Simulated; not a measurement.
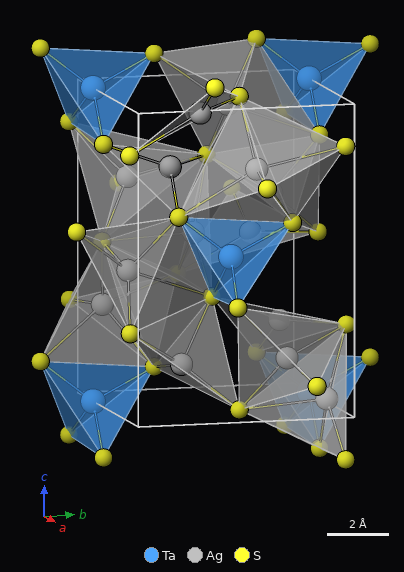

Solid TaAg7S6 (set up in Pc), before the relaxation. A polyhedral model of the reduced cell, seen slightly off an axis. Lengths and directions refer to the drawn axes.

Level of theory: DFT, PBE, plane-wave PAW, default files, scalar-relativistic.

Input file:
```yaml
crystal:
  lattice:
    - [7.453, 0.0, 0.0]
    - [0.0, 7.4026, 0.0]
    - [-7.4403068011, 0.0, 10.5400923569]
  atoms:
    - { symbol: Ta, position: [0.0, 0.746, 0.5] }
    - { symbol: Ta, position: [0.0, 0.254, 0.0] }
    - { symbol: Ag, position: [0.482, 0.926, 0.191] }
    - { symbol: Ag, position: [0.482, 0.074, 0.691] }
    - { symbol: Ag, position: [0.853, 0.647, 0.152] }
    - { symbol: Ag, position: [0.853, 0.353, 0.652] }
    - { symbol: Ag, position: [0.075, 0.709, 0.029] }
    - { symbol: Ag, position: [0.075, 0.291, 0.529] }
    - { symbol: Ag, position: [0.474, 0.511, 0.265] }
    - { symbol: Ag, position: [0.474, 0.489, 0.765] }
    - { symbol: Ag, position: [0.697, 0.974, 0.99] }
    - { symbol: Ag, position: [0.697, 0.026, 0.49] }
    - { symbol: Ag, position: [0.377, 0.567, 0.45] }
    - { symbol: Ag, position: [0.377, 0.433, 0.95] }
    - { symbol: Ag, position: [0.211, 0.881, 0.792] }
    - { symbol: Ag, position: [0.211, 0.119, 0.292] }
    - { symbol: S, position: [0.377, 0.75, 0.634] }
    - { symbol: S, position: [0.377, 0.25, 0.134] }
    - { symbol: S, position: [0.906, 0.002, 0.366] }
    - { symbol: S, position: [0.906, 0.998, 0.866] }
    - { symbol: S, position: [0.24, 0.76, 0.27] }
    - { symbol: S, position: [0.24, 0.24, 0.77] }
    - { symbol: S, position: [0.867, 0.503, 0.347] }
    - { symbol: S, position: [0.867, 0.497, 0.847] }
    - { symbol: S, position: [0.47, 0.74, 0.01] }
    - { symbol: S, position: [0.47, 0.26, 0.51] }
    - { symbol: S, position: [0.817, 0.75, 0.601] }
    - { symbol: S, position: [0.817, 0.25, 0.101] }
kpoints:
  mp_grid: { grid: [5, 4, 3] }
scf:
  occupations: { method: fermi_dirac, width: 0.02 }
hamiltonian:
  xc: pbe
  pseudopotentials: { kind: paw }
output:
  forces: true
  stress: true
  populations: true
  efg:
    quadrupole_moments_barn: { Ta: 3.17, S: -0.0694 }
    contact_densities: true
  write_density: true
  write_potential: true
  elf: true
  volumetric_format: npy
relax:
  f_tol: 0.02
  max_steps: 60
```

Command:
```bash
dft run input.yaml --threads 4 --pin off --max-ram 8192MiB --backend cpu --events-out ev --progress --plain --runs-dir out
```

**What does the optimiser find from here?**

The largest moves, 0.49 Å, are those of Ag15 and Ag16. Ag15 goes along [−1 −1 0]. Largest moves by element: Ag 0.49 Å, S 0.32 Å, Ta 0.04 Å. The cell stays as it was. Some distances before and after: Ag15–S20 3.055 → 3.626 Å, Ag13–S27 3.003 → 3.436 Å, Ag5–S28 2.990 → 2.684 Å, Ag15–S22 2.695 → 2.984 Å. Bond angles that change, for instance: S18–Ag16–S26 105.3° → 127.0°, Ag3–S18–Ag14 125.1° → 145.7°, Ag4–S26–Ag16 112.2° → 132.5°. The space group stays Pc (No. 7). Over 7 geometry steps the energy falls by 43.5 meV per atom. Largest force component: 1.4 eV/Å at the start, 0.012 eV/Å at the end. The run took 14 min on 4 threads of Arm Neoverse V2, with other jobs on the host, peak memory 4.5 GiB.

The end point in the same view:

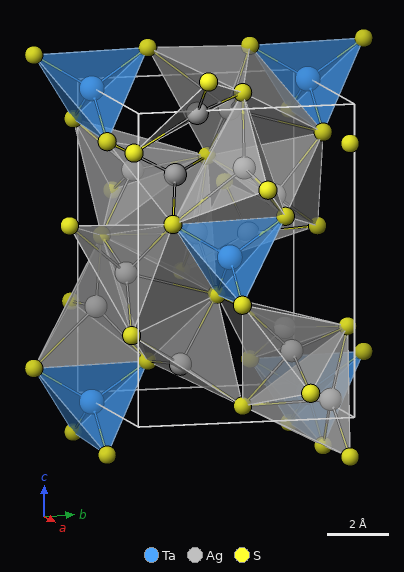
